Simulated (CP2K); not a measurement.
**MnAu: 6 runs along one coordinate**

System: MnAu (Pm-3m, 2 atoms in the cell).
Method: Kohn-Sham DFT of a periodic cell, PBEsol, GTH-PBE with UZH-TZVP basis (short-range sets on d metals), spin-polarised (CP2K 2026.2).

The 6 runs differ only in the geometry, by an even scaling of the cell at fixed fractional positions. The structure derives from a Materials Project entry.

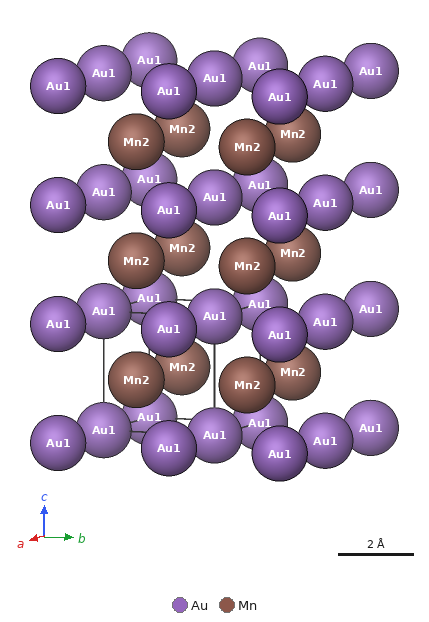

Figure 1. The structure of run 4 (spheres-only view of the cell of the calculation, repeated 2 × 2 × 3, seen slightly off an axis; atoms are numbered from 1 in the order of the input). An atom can appear more than once, as a periodic image.

## Input of run 4
```
&GLOBAL
  PROJECT mnau_eos
  RUN_TYPE ENERGY_FORCE
  PRINT_LEVEL LOW
&END GLOBAL
&FORCE_EVAL
  METHOD QS
  STRESS_TENSOR ANALYTICAL
  &DFT
    BASIS_SET_FILE_NAME BASIS_MOLOPT_UCL
    POTENTIAL_FILE_NAME GTH_POTENTIALS
    UKS T
    MULTIPLICITY 5
    WFN_RESTART_FILE_NAME previous-RESTART.kp
    &MGRID
      CUTOFF 500
      REL_CUTOFF 60
      NGRIDS 5
    &END MGRID
    &QS
      METHOD GPW
      EPS_DEFAULT 1.0E-9
    &END QS
    &KPOINTS
      SCHEME MONKHORST-PACK 8 8 8
      GAMMA_CENTERED T
      SYMMETRY T
      SYMMETRY_BACKEND SPGLIB
    &END KPOINTS
    &SCF
      SCF_GUESS RESTART
      EPS_SCF 1.0E-6
      MAX_SCF 150
      ADDED_MOS 16 20
      CHOLESKY OFF
      EPS_EIGVAL 1.0E-7
      &DIAGONALIZATION ON
        ALGORITHM STANDARD
      &END DIAGONALIZATION
      &MIXING ON
        METHOD PULAY_MIXING
        ALPHA 0.4
        BETA 1.5
        NBUFFER 6
      &END MIXING
      &SMEAR ON
        METHOD FERMI_DIRAC
        ELECTRONIC_TEMPERATURE 580.23
      &END SMEAR
    &END SCF
    &XC
      &XC_FUNCTIONAL
        &PBE
          PARAMETRIZATION PBESOL
        &END PBE
      &END XC_FUNCTIONAL
    &END XC
    &PRINT
      &KPOINTS ON
      &END KPOINTS
      &MULLIKEN ON
      &END MULLIKEN
      &MO ON
        ENERGIES T
        OCCUPATION_NUMBERS T
        &EACH
          QS_SCF 0
        &END EACH
        ADD_LAST NUMERIC
      &END MO
    &END PRINT
  &END DFT
  &SUBSYS
    &CELL
      ABC 3.2290021200 3.2290021200 3.2290021200
      ALPHA_BETA_GAMMA 90.0000000000 90.0000000000 90.0000000000
      PERIODIC XYZ
    &END CELL
    &COORD
      SCALED
      Au  0.0000000000 0.0000000000 0.0000000000
      Mn  0.5000000000 0.5000000000 0.5000000000
    &END COORD
    &KIND Au
      BASIS_SET TZVP-MOLOPT-SR-GTH-q11
      POTENTIAL GTH-PBE-q11
    &END KIND
    &KIND Mn
      BASIS_SET TZVP-MOLOPT-SR-GTH-q15
      POTENTIAL GTH-PBE-q15
      MAGNETIZATION 4.0
    &END KIND
    &PRINT
      &ATOMIC_COORDINATES ON
      &END ATOMIC_COORDINATES
      &CELL ON
      &END CELL
      &SYMMETRY ON
      &END SYMMETRY
    &END PRINT
  &END SUBSYS
  &PRINT
    &FORCES ON
    &END FORCES
    &STRESS_TENSOR ON
    &END STRESS_TENSOR
  &END PRINT
&END FORCE_EVAL
```

Command:
```bash
OMP_NUM_THREADS=1 cp2k.psmp -i mnau_eos.inp -o mnau_eos.out
```

Run 3 differs from it as follows:
```diff
-      ABC 3.2290021200 3.2290021200 3.2290021200
+      ABC 3.1862288437 3.1862288437 3.1862288437
```

## Results, with one run withheld

| run | volume per atom (Å³) | free energy per atom, from the lowest run given (meV) | pressure (GPa) |
| --- | --- | --- | --- |
| 1 | 15.513 | 9.36 | 6.08 |
| 2 | 15.843 | 0.00 | 3.08 |
| 3 | 16.173 | ? | ? |
| 4 | 16.834 | 3.97 | −4.08 |
| 5 | 17.164 | 14.54 | −6.16 |
| 6 | 17.494 | 29.21 | −8.04 |

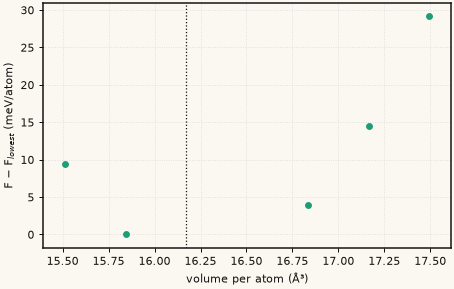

Figure 2. Free energy per atom of the runs given; the dotted line marks run 3.

Estimate the energy of run 3 from the others.

A cubic polynomial in V^(−2/3) (the Birch–Murnaghan form), fitted to the 5 runs given, misses them by at most 0.02 meV per atom. With x = V^(−2/3) − 0.15404 Å⁻², it reads F = −1.8064 − 2162.8 x + 5.7931e+05 x² − 1.6896e+06 x³ (meV per atom). At run 3 it gives −3.72 meV per atom, and the run itself gives −3.61. The slope of the fit gives a pressure −dF/dV of 0.52 GPa there, and the run prints 0.48 GPa. The fit has its minimum at 16.242 Å³ per atom, where V d²F/dV² gives 121 GPa: the bulk modulus at this level, since symmetry fixes the shape and the positions.

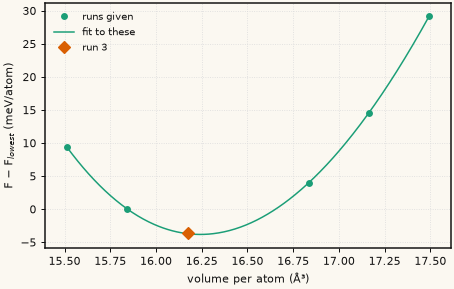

Figure 3. The fit and the withheld run.

## Some lines of the output (run 3)
```
[...]
 CELL| Volume [angstrom^3]:                                            32.346768
 CELL_REF| Volume [angstrom^3]:                                        32.346768
                        Smear method:                                FERMI_DIRAC
  Step     Update method      Time    Convergence         Total energy    Change
  Fermi energy:                                                 0.39944561484545
  Total energy:                                              -137.17964167399697
  Total energy (extrapolated to T->0):                       -137.17943338526499
 MO| E(Fermi):            0.399446 a.u.         10.869468 eV
```

Notes: Spin–orbit coupling is left out, which matters for Au.

Time and hardware: 6 timed runs behind this (PBEsol single point; inputs of 2 atoms) needed 60 to 81 s of wall time each (median 68 s), on one thread of Arm Neoverse V1. The hosts were shared with other jobs, which can slow a run.
